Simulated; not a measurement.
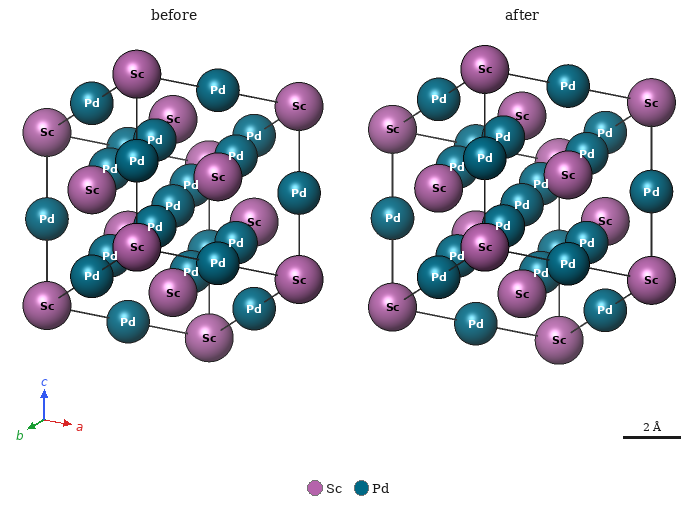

Left: a symmetric starting cell of ScPd$_{3}$ (made from another compound by putting Pd in place of Ag). Right: the same structure after one change, at the same scale. The picture is a spheres-only view of the conventional cell (4 times the calculation's cell), seen from a free direction. Lengths and directions refer to the drawn axes.

Computed with an electronic-structure code, DFT PBE, scalar-relativistic, plane waves, PAW. (plane-wave cutoff 420 eV; k-point mesh 12 × 12 × 12; occupations gaussian; smearing width 0.1 eV; no spin polarisation)

> Which change leads from the left to the right?

All lengths are scaled by +2.7 % (volume +8.4 %), the atoms keeping their fractional coordinates. No relaxation follows. The starting cell wasn't computed here and needn't be at equilibrium, so pressure and forces aren't due to the change alone.

> How do the computed properties respond?

Among the bonded contacts that change: Pd–Sc 2.824 → 2.900 Å, Pd–Pd 2.824 → 2.900 Å. The space group stays Fm-3m (No. 225). The pressure is −13.1 GPa (not all of it need come from the change, since the unchanged cell can be under pressure at this level too). All forces vanish by symmetry.

Timing: the PBE single point behind this (4 atoms in its input) took 20 s of wall time on one thread (processor not recorded). Command: `dft run input.yaml --threads 1 --pin off --max-ram 1331MiB --backend cpu --events-out ev --progress --plain --runs-dir out`. The program was a development build.
